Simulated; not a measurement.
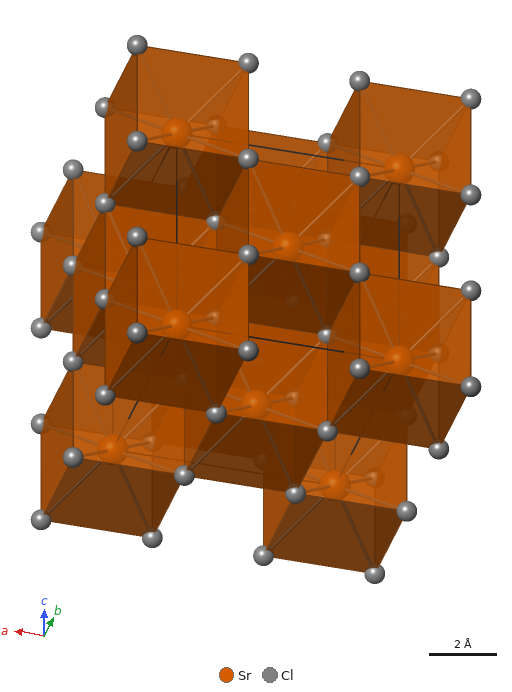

Reference structure: a symmetric starting cell of SrCl2. The picture is a polyhedral view of the conventional cell (4 times the calculation's cell), seen from a free direction. Lengths and directions refer to the drawn axes.

The calculation used DFT r2SCAN, scalar-relativistic, plane waves, PAW. Set-up: plane-wave cutoff 500 eV; k-point mesh 6 × 6 × 6; occupations gaussian; smearing width 0.02 eV; no spin polarisation.

The variant: All lengths are scaled by −3.3 % (volume −9.7 %), the atoms keeping their fractional coordinates. No relaxation follows. The starting cell wasn't computed here and needn't be at equilibrium, so the pressure needn't be due to the change alone.

Q: What does the calculation give for the changed structure?

A: Some distances before and after: Cl–Sr 3.019 → 2.918 Å. The space group stays Fm-3m (No. 225). The pressure is 5.4 GPa (not all of it need come from the change, since the unchanged cell can be under pressure at this level too). All forces vanish by symmetry.

Drawn alike, the variant:

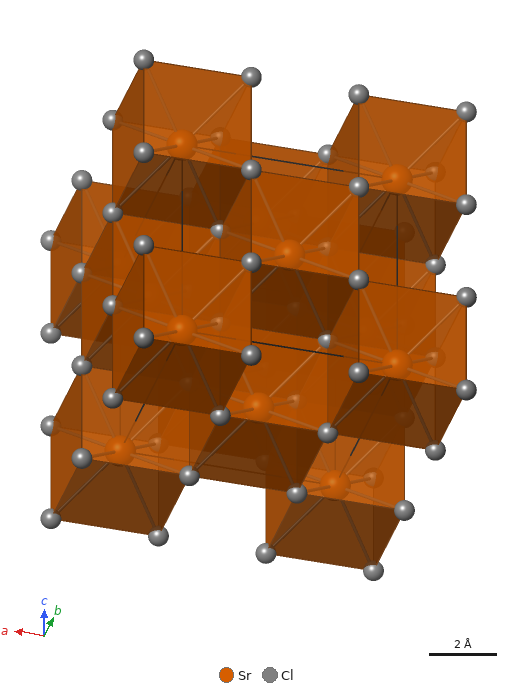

Run time: the r2SCAN single point behind this (3 atoms in its input) took 4.5 s on one thread (processor not recorded). The program was a development build.
